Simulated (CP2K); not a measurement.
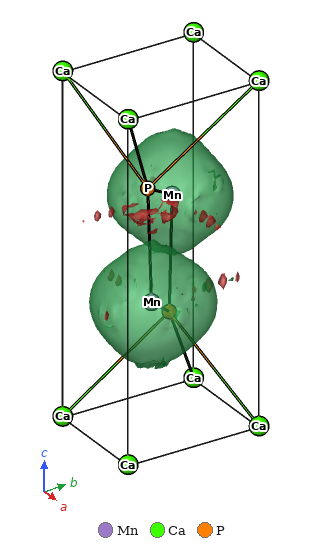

Figure 1: CaMn₂P₂. Isosurfaces of the spin density (up minus down) at +0.04 (green) and −0.04 e/Å³ (red), seen slightly off an axis. Sticks mark near contacts.

Space group P1; a structure from a database of computed crystals, not necessarily the ambient phase; changed on purpose from its base cell (atoms moved at random by about 0.05 A; method = GPW); not relaxed (largest force 0.8 eV/Å); spin-polarised.

Level of theory: CP2K, Kohn-Sham DFT of a periodic cell, PBE, GTH-PBE with UZH-DZVP basis (short-range sets on d metals).

In a pseudopotential calculation such maps are meaningful between the atoms, not at the nuclei.

Question: Which atoms carry the moments, and with what signs?

Answer: The largest spin moments sit on Mn: +2.5 μB and +2.3 μB in one cell of 5 atoms, with smaller moments on other sites: P (up to −0.22 μB): parallel moments (a ferromagnetic arrangement) in this solution. The cell of the calculation (5 atoms) carries 4.4 μB of net spin moment.

Timing: the PBE single point behind this (5 atoms in its input) took 5.7 min of wall time on one thread of Arm Neoverse V1. The command was `OMP_NUM_THREADS=1 cp2k.psmp -i camn2p2_scf.inp -o camn2p2_scf.out`. The host was shared with other jobs.
